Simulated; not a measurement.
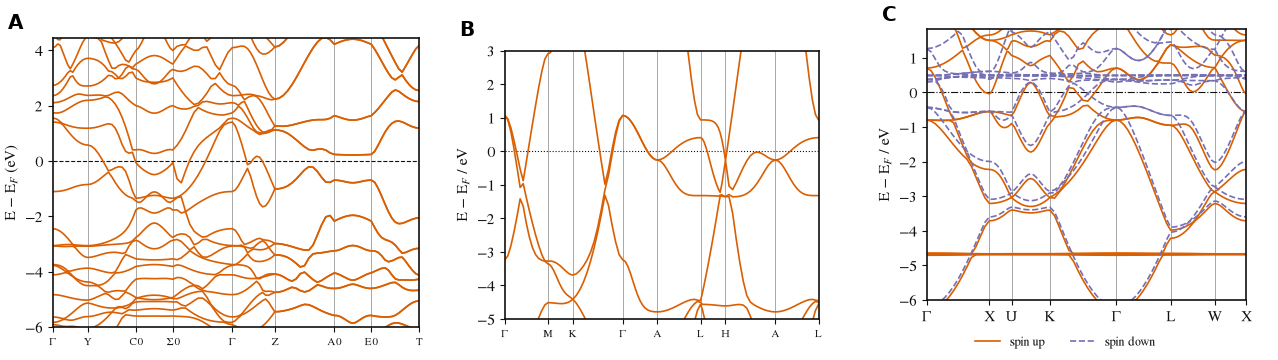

Three computed band structures (energies from the Fermi level, put mid-gap where there is a gap).

Match each plot to its system.
1. HfPt, space group Cmcm, 4 atoms in the cell; r2SCAN, the program
2. AgB₂, space group P6/mmm (No. 191), 3 atoms in the cell; PBE, the program
3. GdMg₃, space group Fm-3m, 4 atoms in the cell; PBE, the program

Answer. A is 1 (HfPt: metal, path Γ–Y–C0–Σ0–Γ–Z–A0–E0–T); B is 2 (AgB₂: metal, path Γ–M–K–Γ–A–L–H–A–L); C is 3 (GdMg₃: metal, path Γ–X–U–K–Γ–L–W–X).

Run times: 3 timed runs behind this took 25 s to 2.2 min of wall time each, on one thread of Intel Xeon 6975P-C (Granite Rapids) or Intel Xeon Platinum 8375C (Ice Lake). Shared hosts; development build.
